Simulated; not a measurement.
# NbN: optical-spectrum calculation

The run: optical-spectrum calculation of NbN (2 atoms in the cell). Method and program: DFT PBE, scalar-relativistic, plane waves, PAW, no spin polarisation.

The structure derives from an entry of the Crystallography Open Database. It belongs to a series of runs on one base structure; here: independent-particle dielectric function. Figures and captions count atoms from 1; the log counts them from 0 in places.

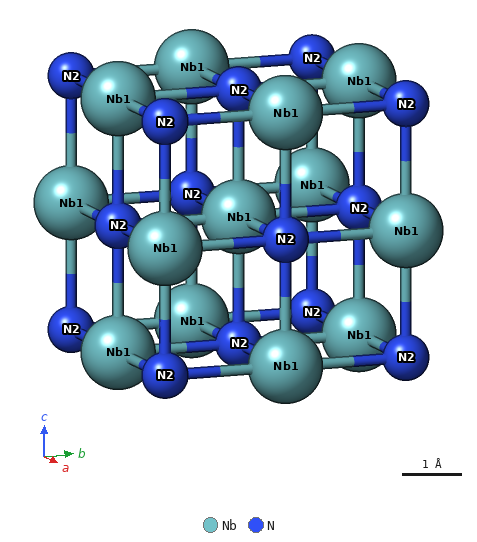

Fig. 1: The input geometry (ball-and-stick view of the cell 4 times as large as that of the calculation, set on its symmetry axes, seen slightly off an axis; atoms are numbered from 1 in the order of the input). Near neighbours in the crystal (not all of them lie inside the picture): Nb has 6 N at 2.21 Å; N has 6 Nb at 2.21 Å.

Summary

| quantity | value |
| --- | --- |
| outcome | converged |
| space group (tolerance 0.01 Å) | Fm-3m (225) |
| electrons treated | 18 |
| free energy | −4938.2466 eV |
| Fermi energy | 20.133 eV |
| gap on the k-point mesh | none (metallic) |
| hardware | 1 thread of AMD EPYC (Zen 5), 64 GiB of memory available, shared host |
| wall time | 40 s |
| peak memory | 1.2 GiB |

Remarks

Results for this metal are sensitive to the k-point mesh. The program warns: the optical spectrum is taken on partly filled bands.

Input
```yaml
crystal:
  lattice:
    - [0.0, 2.2115825072, 2.2115825072]
    - [2.2115825072, 0.0, 2.2115825072]
    - [2.2115825072, 2.2115825072, 0.0]
  atoms:
    - { symbol: Nb, position: [0.5, 0.5, 0.5] }
    - { symbol: "N", position: [0.0, 0.0, 0.0] }
basis:
  ecutwfc: 420
kpoints:
  mp_grid: { grid: [16, 16, 16] }
hamiltonian:
  xc: pbe
scf:
  occupations: { method: fermi_dirac, width: 0.15 }
  n_extra_bands: 12
output:
  eigenvalues: true
  optics: { e_range: [0, 14], sigma: 0.1, nscf_kmesh: { grid: [26, 26, 26] } }
checkpoint:
  read: start.run
  write: ck
  compress: false
  write_wavefunctions: false
  write_every: 100000
```

Command:
```bash
dft run input.yaml --threads 1 --pin off --max-ram 3072MiB --backend cpu --events-out ev --progress --plain --runs-dir out
```

Output
```
Warning: checkpoint.read: basis.xc_grid differs: saved 2, current 1 (points along each axis for each point of the dense box; where the key is left out runs that use forces, runs that use the stress, dielectric runs by a finite field, finite-displacement phonons, runs of phonons.displacement_patterns under a GGA or a meta-GGA, phonons by method: dfpt, dielectric runs by the response, runs on support functions, runs on PAW files under a meta-GGA or a hybrid on one, runs at kind: all_electron or under a hybrid on a GGA, runs under a text's formulas of a gradient, and runs on PAW files that evaluate rPW86 or Becke's exchange or LYP's correlation can take a finer level, which can go by the root key accuracy; a number is taken as typed: the saved number, typed, holds this deck to the state's level, where the deck is accepted there); the SCF iterates at this deck's level from the saved density; a trajectory continued from that state goes on on another energy surface; basis.xc_grid: 2, typed and accepted, keeps it on the saved one
scf.n_extra_bands = 12 over 9 filled bands (N_el = 18.0): the run solves 21 bands
Engine: dft, x86_64-unknown-linux-gnu
Pseudopotentials: kind: paw
Pseudopotential: Nb, paw, valence charge 13, recommended cutoff 420 eV (normal), Nb.paw
Pseudopotential: N, paw, valence charge 5, recommended cutoff 420 eV (normal), N.paw
Functional definition: PBE
  parameter kappa = 0.804
  parameter beta = 0.06672455060314922
  exchange = pbe_x(kappa = kappa, mu = beta*pi^2/3)
  correlation = pbe_c(beta = beta)
Crystal: 2 atoms, lattice volume = 21.634 Å³
Basis set: ecut = 420 eV, 411 PW (Γ)
Bands: 21, of which v1, the nominal top of the filled ones, is band 9 counted from 1 (8 counted from 0)
Symmetry: 48 space group operations
Space group: Fm-3m (ITA 225), of the structure as read, at distance tolerance 2.8e-5 Å
k-points: 145 of 4096
Non-local potential: Nb, projectors of the file, l = 0: 3, l = 1: 2, l = 2: 2, l = 3: 1
Non-local potential: N, projectors of the file, l = 0: 2, l = 1: 2, l = 2: 1
PAW form: soft (Blöchl's): semilocal exchange-correlation on the pseudo side does not see the compensation charge
PAW one-centre angular grid: Nb, 590 points (default); XC on 64 Gauss nodes
PAW one-centre angular grid: N, 110 points (default); XC on 64 Gauss nodes
Initial density: read from a saved state, or passed on in memory by an earlier SCF of this step, an earlier step, the calling program or the single point that the run made first
Initial wavefunctions: pseudopotential atomic-orbital guess
Functional: x = pbe(κ = 0.804, μ = 0.2195149727645171), c = pbe(β = 0.06672455060314922)
iter 1 solved again at ethr=1.42e-8 eV; its pass at ethr=3.10e-3 eV (dr2=2.55e-6 eV) is discarded
SCF iter   1: F=—  HF=-4938.246636 eV  |F-HF|=—  |Δ(HF+E_count)|=         —  Δρ=2.36e-7  dr2=3.52e-12  ethr=1.42e-8  ⟨swp⟩=3.0  Hψ=21941  notcnv=0
eigensolver tolerance schedule: the retry pair's looser diagonalisation over-reported the residual by 725264.38 of it (diagonalisation noise at an unbounded share of the residual, at the tolerance the schedule requests for it); recorded, not acted on — ethr = c·dr2/N_el stays at c = 1.0e-1
preconditioner: auto → none  [metal: Δε(μ)=0.019 eV  Ē_g=19.816 eV  σ=0.150 eV  W_gap=0.03  n_scr=8 (ndim 8)  ℏωp=25.2 eV  f_vac=0.000  D(μ)=1.00/eV (n_scr^D=14)]
SCF iter   2: F=—  HF=-4938.246635 eV  |F-HF|=—  |Δ(HF+E_count)|=   2.81e-7  Δρ=2.20e-7  dr2=1.14e-11  ethr=1.00e-12  ⟨swp⟩=2.9  Hψ=4910  notcnv=0
iter 3 did not close the SCF: its close was put off for the readings that it lacked (scf_convergence_deferred on its scf_iter line)
SCF iter   3: F=-4938.246635 eV  HF=-4938.246635 eV  |F-HF|=3.64e-12  |Δ(HF+E_count)|=  3.64e-12  Δρ=1.52e-7  dr2=5.33e-12  ethr=1.00e-12  ⟨swp⟩=1.0  Hψ=3045  notcnv=0
iter 4 did not close the SCF: its close was put off for the readings that it lacked (scf_convergence_deferred on its scf_iter line)
SCF iter   4: F=-4938.246635 eV  HF=-4938.246635 eV  |F-HF|=9.09e-13  |Δ(HF+E_count)|=  9.09e-13  Δρ=2.89e-8  dr2=1.92e-13  ethr=1.00e-12  ⟨swp⟩=1.0  Hψ=3045  notcnv=0
iter 5 did not close the SCF: its close was put off for the readings that it lacked (scf_convergence_deferred on its scf_iter line)
SCF iter   5: F=-4938.246635 eV  HF=-4938.246635 eV  |F-HF|=9.09e-13  |Δ(HF+E_count)|=    0.00e0  Δρ=6.56e-9  dr2=1.05e-14  ethr=1.00e-12  ⟨swp⟩=1.0  Hψ=3045  notcnv=0
iter 6 did not close the SCF: its close was put off for the readings that it lacked (scf_convergence_deferred on its scf_iter line)
SCF iter   6: F=-4938.246635 eV  HF=-4938.246635 eV  |F-HF|=9.09e-13  |Δ(HF+E_count)|=  1.82e-12  Δρ=3.74e-9  dr2=3.34e-15  ethr=1.00e-12  ⟨swp⟩=1.0  Hψ=3045  notcnv=0
SCF iter   7: F=-4938.246635 eV  HF=-4938.246635 eV  |F-HF|=9.09e-13  |Δ(HF+E_count)|=  1.82e-12  Δρ=1.35e-9  dr2=4.48e-16  ethr=1.00e-12  ⟨swp⟩=1.0  Hψ=6688  notcnv=0
SCF 1 converged in 7 iterations: F = -4938.246635 eV  dr2 = 4.48e-16
  greatest PAW one-centre occupation: 0.998 electrons in one spin orbital (limit 2), on the Nb atom at site 0 (counted from 0), in its partial waves of l = 0
```

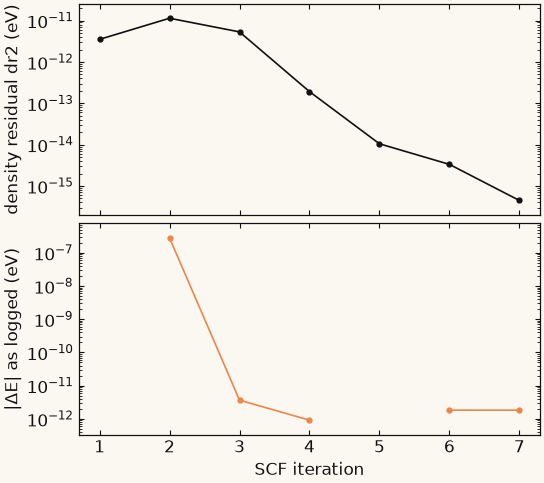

Fig. 2: Convergence of the self-consistent field: density residual dr2 and size of the energy change against the SCF iteration. The residual comes down, with one marked jump up, by a factor of about 3, at step 2.

```
NSCF: frozen V_eff on 511 k-points
Optics k sum: 0 of 511 k-points
Optics k sum: 26 of 511 k-points
Optics k sum: 52 of 511 k-points
Optics k sum: 77 of 511 k-points
Optics k sum: 103 of 511 k-points
Optics k sum: 128 of 511 k-points
Optics k sum: 154 of 511 k-points
Optics k sum: 179 of 511 k-points
Optics k sum: 205 of 511 k-points
Optics k sum: 230 of 511 k-points
Optics k sum: 256 of 511 k-points
Optics k sum: 282 of 511 k-points
Optics k sum: 307 of 511 k-points
Optics k sum: 333 of 511 k-points
Optics k sum: 358 of 511 k-points
Optics k sum: 384 of 511 k-points
Optics k sum: 409 of 511 k-points
Optics k sum: 435 of 511 k-points
Optics k sum: 460 of 511 k-points
Optics k sum: 486 of 511 k-points
Optics k sum: 511 of 511 k-points
Optics k sum: 0 of 511 k-points
Optics k sum: 26 of 511 k-points
Optics k sum: 52 of 511 k-points
Optics k sum: 77 of 511 k-points
Optics k sum: 103 of 511 k-points
Optics k sum: 128 of 511 k-points
Optics k sum: 154 of 511 k-points
Optics k sum: 179 of 511 k-points
Optics k sum: 205 of 511 k-points
Optics k sum: 230 of 511 k-points
Optics k sum: 256 of 511 k-points
Optics k sum: 282 of 511 k-points
Optics k sum: 307 of 511 k-points
Optics k sum: 333 of 511 k-points
Optics k sum: 358 of 511 k-points
Optics k sum: 384 of 511 k-points
Optics k sum: 409 of 511 k-points
Optics k sum: 435 of 511 k-points
Optics k sum: 460 of 511 k-points
Optics k sum: 486 of 511 k-points
Optics k sum: 511 of 511 k-points
Optics k sum: 0 of 511 k-points
Optics k sum: 26 of 511 k-points
Optics k sum: 52 of 511 k-points
Optics k sum: 77 of 511 k-points
Optics k sum: 103 of 511 k-points
Optics k sum: 128 of 511 k-points
Optics k sum: 154 of 511 k-points
Optics k sum: 179 of 511 k-points
Optics k sum: 205 of 511 k-points
Optics k sum: 230 of 511 k-points
Optics k sum: 256 of 511 k-points
Optics k sum: 282 of 511 k-points
Optics k sum: 307 of 511 k-points
Optics k sum: 333 of 511 k-points
Optics k sum: 358 of 511 k-points
Optics k sum: 384 of 511 k-points
Optics k sum: 409 of 511 k-points
Optics k sum: 435 of 511 k-points
Optics k sum: 460 of 511 k-points
Optics k sum: 486 of 511 k-points
Optics k sum: 511 of 511 k-points
SCF converged after 7 iterations
Free energy (F): -4938.246635 eV
Harris-Foulkes:  -4938.246635 eV  (|F-HF|=9.09e-13)
Internal energy: -4938.173165 eV  (E = F + TS)
E sigma→0 (E₀):  -4938.209900 eV
Entropy (-TS):   -0.073471 eV (-36.735 meV/atom)
Fermi energy:    20.133088 eV
--- Per-component energies (eV) ---
  E_band       = -17.238513
  E_kinetic    = 527.449302
  E_local      = -736.451883  (includes V_loc(G=0)·N_el)
  E_nonlocal   = 163.754588
  E_hartree    = 222.399058
  E_xc         = -236.906369
  E_vxc        = -291.177147  (∫ρ·V_xc dr)
  E_paw        = -3199.994801  (= ΣΔE_a)
  E_vpaw       = -125.611576  (= ΣTr[D̂ρ^β])
  E_aug_tail   = 0.000087  (compensation charges beyond the density's cutoff)
  E_ewald      = -1678.423148
  E_smearing   = -0.073471  (= −TS)
  E_closure    = 0.000000  (closes the sum)
  Σ components = -4938.246635   (vs F -4938.246635, Δ=0.00e0)
--- Band table (eV; the first three rows and the last of 145) ---
  k-point 0: bands = ["-36.2429", "-11.9283", "-11.9283", "-11.9283", "2.6573", "16.8622", "16.8622", "16.8622", "18.1907", "18.1907", "18.1907", "20.0093", "20.0093", "23.1897", "29.5280", "42.4666", "42.4666", "42.4666", "45.7443", "45.7443", "45.7443"]
  k-point 1: bands = ["-36.2383", "-11.9690", "-11.9317", "-11.9317", "2.7395", "16.3938", "16.5060", "16.5060", "18.3360", "18.3360", "18.4418", "20.4042", "20.4042", "23.4263", "29.7785", "41.5747", "41.9986", "41.9986", "45.8391", "45.8391", "46.3415"]
  k-point 2: bands = ["-36.2249", "-12.0830", "-11.9412", "-11.9412", "2.9757", "15.4706", "15.8041", "15.8041", "18.6556", "18.6556", "18.8212", "21.3268", "21.3268", "24.0420", "30.4616", "39.9656", "40.7389", "40.7389", "45.9854", "45.9854", "47.0107"]
  k-point 144: bands = ["-36.0775", "-12.4975", "-12.4975", "-12.2824", "3.9773", "13.5764", "14.1952", "14.1952", "20.0428", "20.0428", "22.8604", "23.4480", "24.5899", "31.6430", "31.7957", "31.7957", "35.8572", "38.8552", "38.8552", "43.4286", "46.7059"]
```

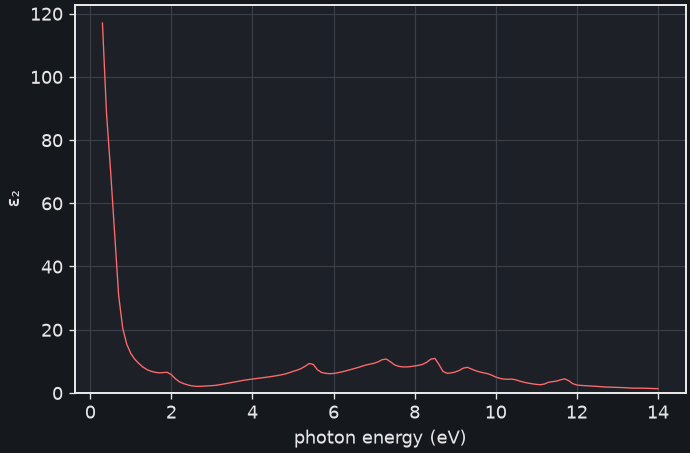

Fig. 3: Imaginary part of the dielectric function from interband transitions of independent particles (the three axes agree). Its largest value, about 120, is at 0.3 eV.

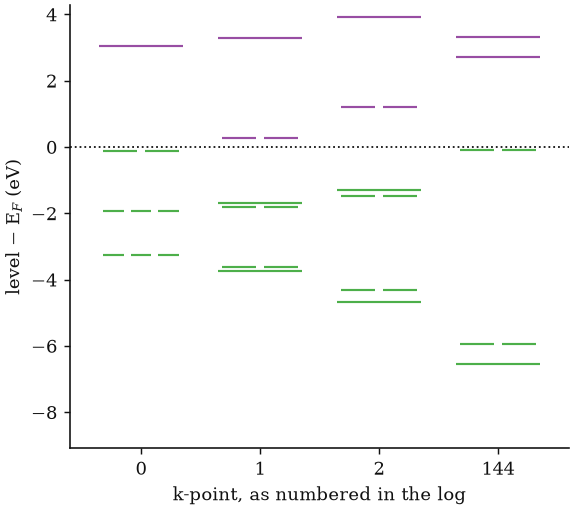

Fig. 4: Kohn–Sham levels near the Fermi level (dotted) at the few k-points that the log prints; levels within 0.02 eV of each other stand side by side. The system is metallic on the full mesh.
